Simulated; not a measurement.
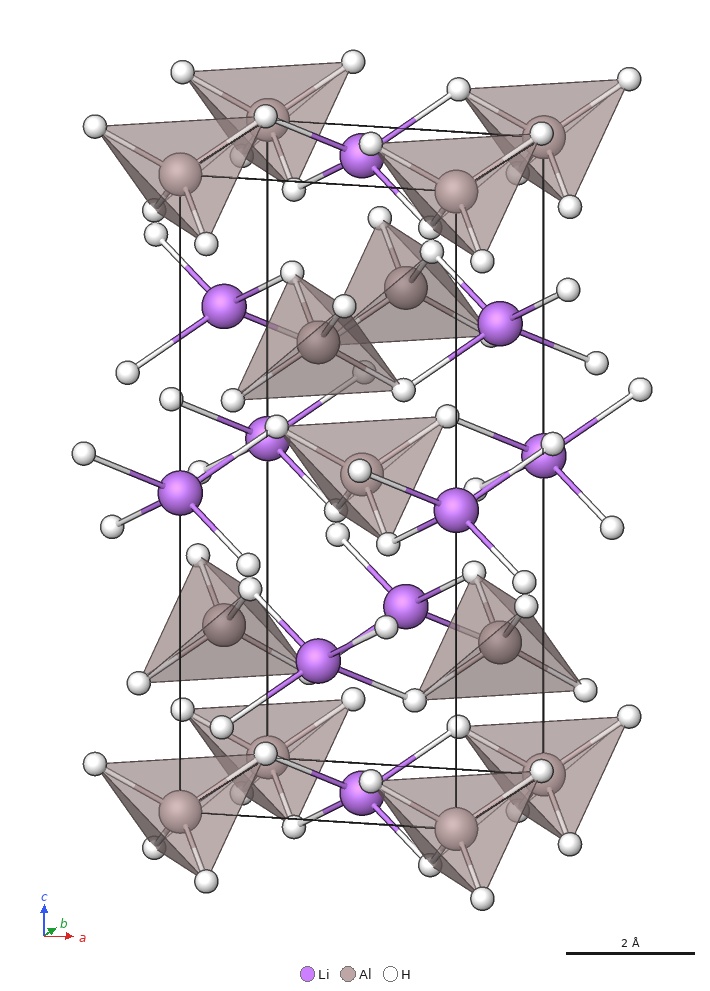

This polyhedral model is shown slightly off an axis. Lines trace the edges of the conventional unit cell. Some atoms of the next cells are drawn as well.

LiAlH₄, space group I4_1/a (No. 88), a = 4.542 Å, b = 4.542 Å, c = 10.200 Å, α = 90.00°, β = 90.00°, γ = 90.00°. Source of the structure: a structure listed in the Materials Project. Earlier steps of the study may have refined or changed the cell and positions. It was the input of a calculation with the program.

This one geometry was computed with an electronic-structure code (DFT, plane waves, PAW) at four levels of theory: PBE0, PBE, r2SCAN and HSE06.

Q: How does the band gap change with the level of theory?

A: PBE: a gap of 3.98 eV, indirect, though the smallest direct gap is only 6 meV larger; r2SCAN: a gap of 4.51 eV, indirect, though the smallest direct gap is only 3 meV larger; HSE06: a gap of 5.03 eV, indirect, though the smallest direct gap is only 3 meV larger; PBE0: a gap of 5.75 eV, indirect, though the smallest direct gap is only 3 meV larger.

Q: Collect the results in a table.

A:
| level | cutoff (eV) | k-mesh of the run's cell | gap (eV) | pressure (GPa) |
| --- | --- | --- | --- | --- |
| PBE0 | 420 | 4×4×4 | 5.75 | 0.3 |
| PBE | 420 | 8×8×8 | 3.98 | 1.2 |
| r2SCAN | 500 | 8×8×8 | 4.51 | 0.3 |
| HSE06 | 420 | 4×4×4 | 5.03 | 0.3 |

Gaps are taken on the k-mesh, the band path or extra points of each run.

Wall time of the runs with 12 atoms in the input: PBE band structure, 9.3 s; r2SCAN single point, 11 s; HSE06 single point, 37 s; PBE0 single point, 46 s. They ran on one NVIDIA H100 GPU, with 2 threads of AMD EPYC 7R13 (Zen 3). The times give a sense of scale, and aren't a controlled comparison. The hosts were shared, so the times are rough. The program was a development build.
